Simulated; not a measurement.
Consider LiZn24O24 (cell with a defect).

LiZn24O24 (cell with a defect), 49 atoms, a = 8.43 Å, b = 8.43 Å, c = 8.43 Å, α = 84.74°, β = 84.74°, γ = 84.74°.

The program warned that a starting moment wasn't kept; spin-polarised, but the moments vanished.

Level of theory: DFT PBE, scalar-relativistic, plane waves, PAW.

Question: Predict the valence pseudo-density and electron localisation function between the atoms.

Answer: Zn–O (1.96 Å): the density is about 0.62 e/Å³ at the midpoint; the ELF peaks at about 0.85 in the valence shell of O, 0.6 Å from its nucleus, and is about 0.25 at the midpoint (no localised pair shows between them).
Zn–O (2.01 Å): the density is about 0.55 e/Å³ at the midpoint; the ELF peaks at about 0.85 in the valence shell of O, 0.6 Å from its nucleus, and is about 0.25 at the midpoint; no shared electron pair shows on this line.
Zn–O (2.01 Å): the density is about 0.55 e/Å³ at the midpoint; the ELF peaks at about 0.85 in the valence shell of O, 0.6 Å from its nucleus, and is about 0.25 at the midpoint; no localised pair shows between them.

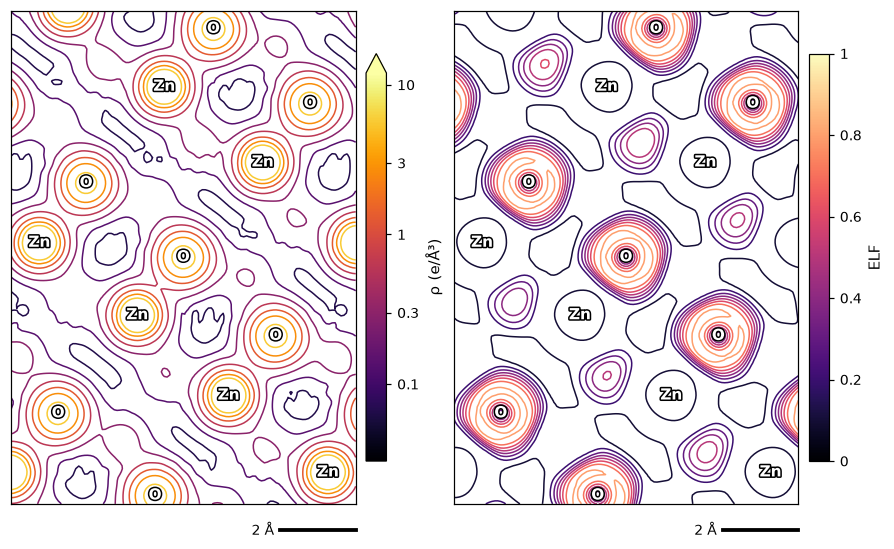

Computed valence pseudo-density and electron localisation function on the (11̄0) plane of the calculation cell, in this order. Atoms just off the plane (Zn, 0.9 Å away and O, 0.9 Å away) can leave unmarked features too.

In a PAW calculation such maps are meaningful between the atoms, not at the nuclei.

A run of the PBE relaxation behind this (49 atoms in its input) needed 5.4 min of wall time on 4 threads of Intel Xeon 6975P-C (Granite Rapids), with a peak memory of 3.9 GiB. Launch command: `dft run input.yaml --threads 4 --pin off --max-ram 10240MiB --backend cpu --events-out ev --progress --plain --runs-dir out`. The host was shared with other jobs. The program was a development build.
